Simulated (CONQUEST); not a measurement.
## La: 7 runs along one coordinate

System: La (4 atoms in the cell).
Method: Kohn-Sham DFT of a periodic cell, PBEsol, PseudoDojo NC PBEsol, no spin polarisation (CONQUEST 1.3).

The 7 runs differ only in the geometry, by an even scaling of the cell at fixed fractional positions. The structure derives from an entry of the Crystallography Open Database.

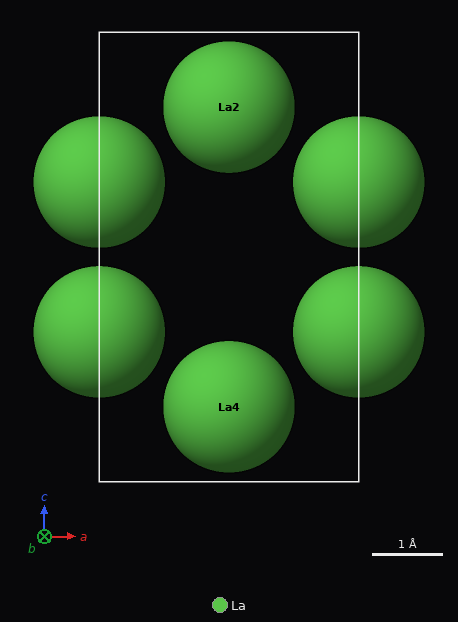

Figure 1. The structure of run 4 (spheres-only view of the cell of the calculation, along the b axis; atoms are numbered from 1 in the order of the input).

**Input of run 4**
```
IO.Title La
IO.Coordinates coords.dat
IO.FractionalAtomicCoords T
IO.Iprint 2
IO.Iprint_init 1
General.NumberOfSpecies 1
General.PseudopotentialType hamann
AtomMove.TypeOfRun static
AtomMove.FullStress T
Grid.PointsAlongX 36
Grid.PointsAlongY 60
Grid.PointsAlongZ 64
DM.SolutionMethod diagon
Diag.MPMesh T
Diag.GammaCentred T
Diag.MPMeshX 7
Diag.MPMeshY 5
Diag.MPMeshZ 4
Diag.kT 0.00183747
minE.SCTolerance 1e-6
SC.MaxIters 100
IO.AtomChargeOutput T
%block ChemicalSpeciesLabel
1 138.910 La
%endblock
```

Command:
```bash
OMP_NUM_THREADS=1 Conquest
```

Lattice vectors (Å) and fractional positions of run 4:
```
   3.750000    0.000000    0.000000
   0.000000    6.070000    0.000000
   0.000000    0.000000    6.495191
La  0.000000  0.750000  0.333333
La  0.500000  0.750000  0.833333
La  0.000000  0.250000  0.666667
La  0.500000  0.250000  0.166667
```

Run 2 has the same physical settings and fractional positions; its lattice vectors (Å) are:
```
   3.699318    0.000000    0.000000
   0.000000    5.987963    0.000000
   0.000000    0.000000    6.407407
```

**Results, with one run withheld**

| run | volume per atom (Å³) | free energy per atom, from the lowest run given (meV) | pressure (GPa) |
| --- | --- | --- | --- |
| 1 | 34.744 | 0.00 | 0.31 |
| 2 | 35.483 | ? | ? |
| 3 | 36.222 | 2.69 | −0.93 |
| 4 | 36.962 | 8.45 | −1.41 |
| 5 | 37.701 | 15.97 | −1.89 |
| 6 | 38.440 | 25.51 | −2.28 |
| 7 | 39.179 | 37.29 | −2.84 |

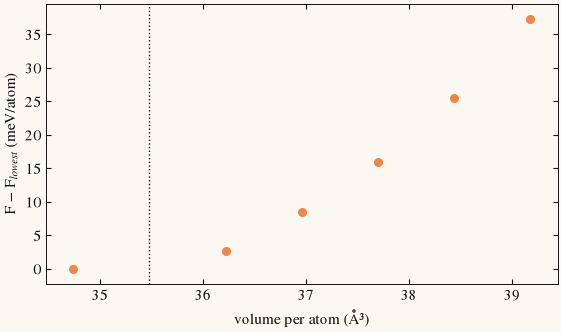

Figure 2. Free energy per atom of the runs given; the dotted line marks run 2.

Estimate the energy of run 2 from the others.

A cubic polynomial in V^(−2/3) (the Birch–Murnaghan form), fitted to the 6 runs given, misses them by at most 0.20 meV per atom. With x = V^(−2/3) − 0.08980 Å⁻², it reads F = 10.108 − 6043.9 x + 8.6393e+05 x² + 1.6033e+06 x³ (meV per atom). At run 2 it gives −0.02 meV per atom, and the run itself gives −0.20. The slope of the fit gives a pressure −dF/dV of −0.32 GPa there, and the run prints −0.25 GPa. The two needn't agree exactly: the fit is approximate, and the printed stress is taken on a finite basis. The fit has its minimum at 35.110 Å³ per atom, where V d²F/dV² gives 31.1 GPa. Cell shape and fractional positions are held, so this is the stiffness under even scaling; the relaxed bulk modulus wasn't computed.

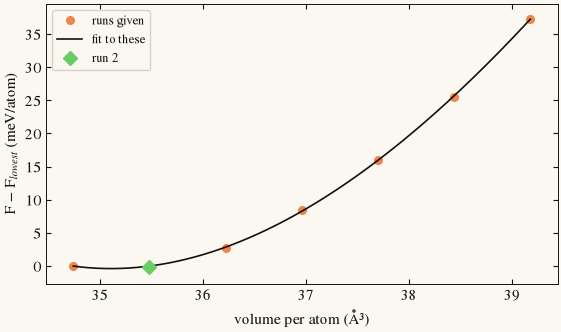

Figure 3. The fit and the withheld run.

**Some lines of the output (run 2)**
```
[...]
          DFT Total Energy                 :      -140.413595691748100 Ha
          Free Energy (E-TS)               :      -140.417148588879570 Ha
          DFT Total Energy                 :      -140.414872581930013 Ha
          Free Energy (E-TS)               :      -140.417165550546599 Ha
          DFT Total Energy                 :      -140.414891282031704 Ha
          Free Energy (E-TS)               :      -140.417170937514499 Ha
          DFT Total Energy                 :      -140.414896960297312 Ha
          Free Energy (E-TS)               :      -140.417170730957849 Ha
          DFT Total Energy                 :      -140.414895441898466 Ha
          Free Energy (E-TS)               :      -140.417171180149040 Ha
          DFT Total Energy                 :      -140.414896135830844 Ha
      | Free Energy as E-TS      =      -140.417171180149040 Ha
      |* DFT total energy        =      -140.414896135830844 Ha
    force: Average pressure:     -0.24686710 GPa
```

Notes: With a small basis of atomic orbitals these values can differ much from converged plane-wave results.

Time and hardware: 7 timed runs behind this (PBEsol equation of state) took 2.8 to 3.3 min of wall time each (median 2.9 min), on one thread of Intel Xeon Platinum 8259CL (Skylake/Cascade Lake). The hosts were shared, so the times are rough.
